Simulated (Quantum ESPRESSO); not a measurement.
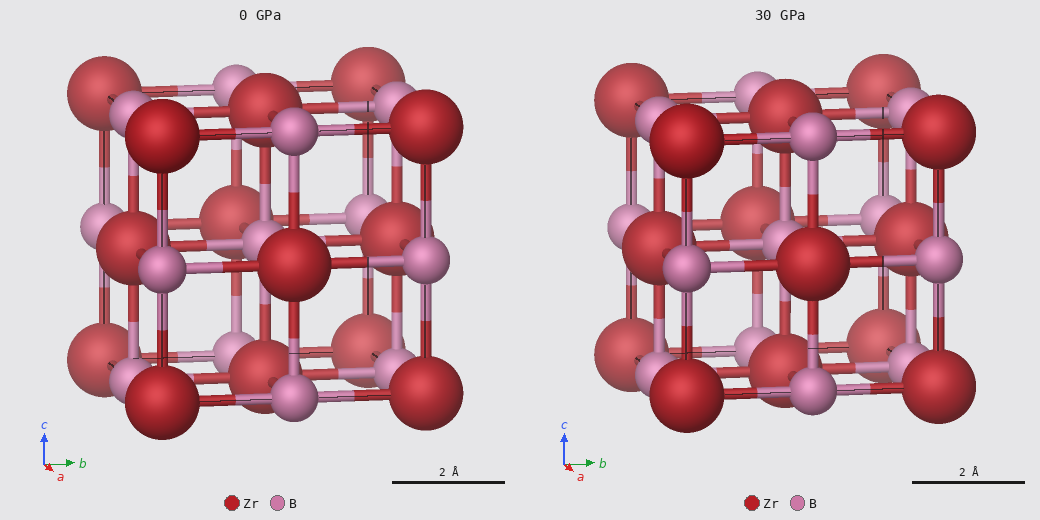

ZrB, rock salt (NaCl type), space group Fm-3m (No. 225), relaxed (cell and atoms) under a series of hydrostatic pressures; the conventional cell is drawn at the lowest and the highest, to one scale (sticks follow a distance rule). The start was a structure as deposited in the Crystallography Open Database.

Alike in all runs: Quantum ESPRESSO 7.5; functional PBEsol; potentials GBRV 1.5 PBEsol; cutoff 707 eV; k mesh 10 × 10 × 10 on the run's cell of 2 atoms; occupations fermi-dirac, width 0.05 eV; no spin polarisation; no spin-orbit coupling.

| pressure (GPa) | volume (Å³/atom) | a (Å) |
| --- | --- | --- |
| 0.0 | 14.359 | 4.861 |
| 2.0 | 14.194 | 4.842 |
| 5.0 | ? | ? |
| 10.0 | 13.611 | 4.775 |
| 20.0 | 13.017 | 4.705 |
| 30.0 | 12.525 | 4.645 |

Question: Fit a third-order Birch-Murnaghan equation to the rows given and use it to fill in the volume that is left out.

Answer: The fit gives V0 = 14.36 Å³/atom, B0 = 169 GPa and B0′ = 3.8, which puts the volume at 5.0 GPa at 13.96 Å³/atom. The run gave volume 13.961 Å³/atom; a 4.816 Å.

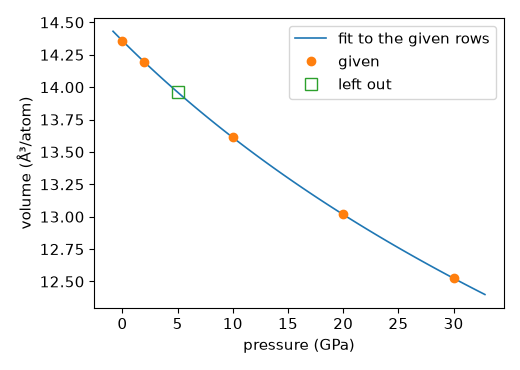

Volume against pressure, with the fit. The structure was kept in its own symmetry, so a change to another phase within this range wouldn't be seen.

Cost: 6 timed runs behind this (PBEsol cell relaxation; inputs of 2 atoms) took 20 to 28 s of wall time each (median 26 s), on 2 MPI ranks of Arm Neoverse V2. Launch command: `OMP_NUM_THREADS=1 mpirun -n 2 pw.x -nk 2 -in pw.in > pw.out`. The hosts were shared with other jobs.
